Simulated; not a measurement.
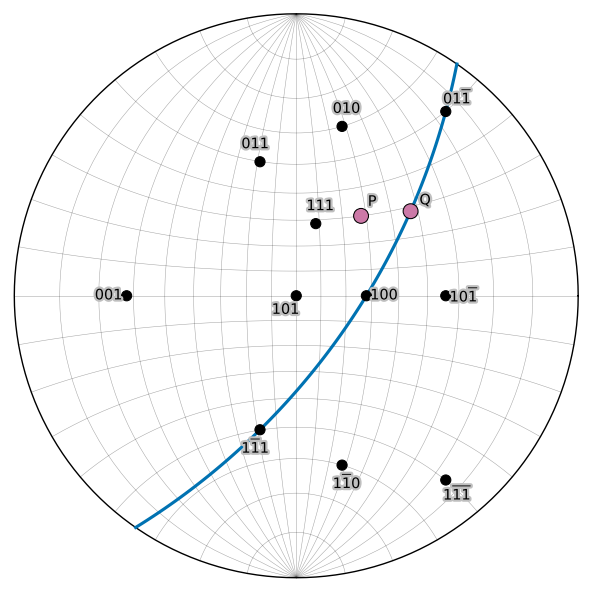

Stereographic projection of plane normals (upper hemisphere) centred on (1 0 1). Crystal: Cu, coordinates from a relaxation with DFT PBE, scalar-relativistic, plane waves, PAW. The drawing is computed from the coordinates (standard cell, symmetry found to 0.002 Å).

a = 2.568 Å, b = 2.568 Å, c = 4.194 Å, α = 90.00°, β = 90.00°, γ = 120.00°.

> Index the poles marked P, Q.

P is (1 1 0), in four indices (1 1 −2 0), 40.1° from the centre; Q is (1 1 −1), in four indices (1 1 −2 −1), 53.5° from the centre.

> Which zone does the coloured great circle trace?

The zone [0 1 1]: its poles satisfy k + l = 0.

> What is the angle between the normals of (1 0 0) and (0 1 1), and what are their d_hkl = 1/|g|?

63.8°; d = 2.224 Å and 1.965 Å.

Timing: a run of the PBE cell relaxation behind this (2 atoms in its input) took 49 s of wall time on one thread of Arm Neoverse V2. The host was shared, and the program was a development build.
